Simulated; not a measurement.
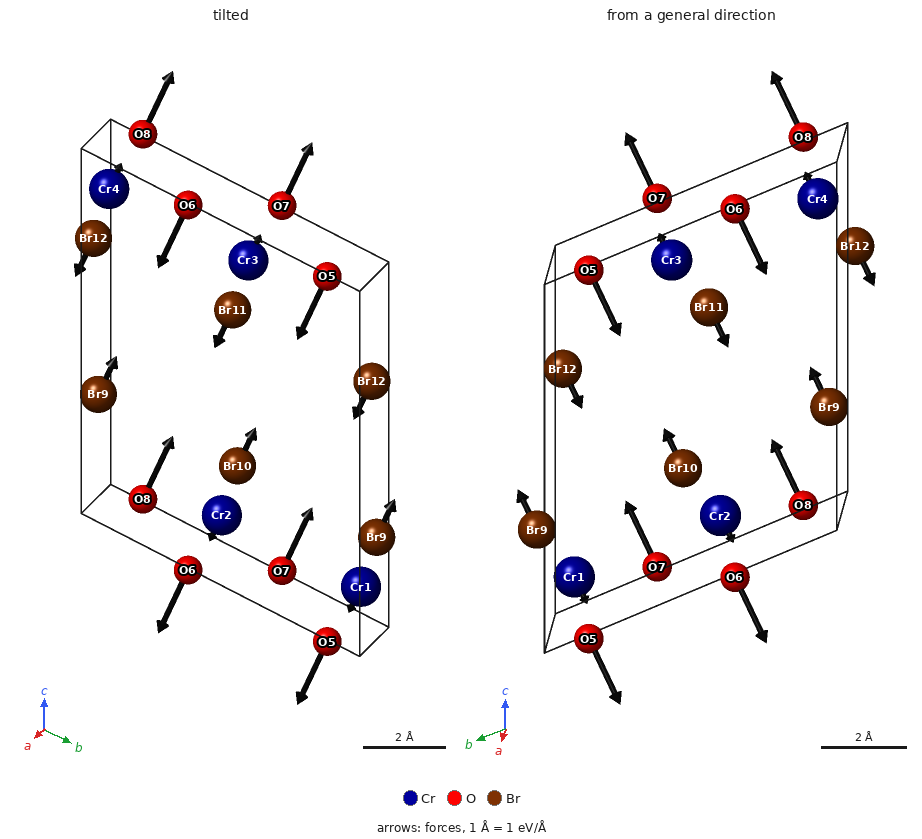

Drawn in the spheres-only manner and seen slightly off an axis and from a general direction. The cell (the run's own, in a reduced setting) is drawn as a box. The arrows are the computed forces on the atoms.

System: CrBrO. Calculation details: DFT, PAW plane waves, r2SCAN; plane waves up to 500 eV, k-points about 0.33 Å⁻¹ apart, Methfessel-Paxton smearing of 0.01 eV, collinear spins.

Question: Judging by the arrows, is the geometry relaxed?

Answer: No. The atoms still feel forces of up to about 1.5 eV/Å, far above a usual threshold of 0.01 to 0.03 eV/Å.

Question: Identify the atom with the maximum force.

Answer: All O atoms, about 1.5 eV/Å.

The geometry is that of a structure as deposited in the Crystallography Open Database, scaled to 98.3 % of the listed volume, without relaxation. The program was used for an electronic-structure calculation on it.

Cost: the run behind this (12 atoms in its input) took 75 s on 2 threads (processor not recorded). The command was `dft run input.yaml --threads 2 --pin off --max-ram 5120MiB --backend cpu --events-out ev --progress --plain --runs-dir out`. The program was a development build.
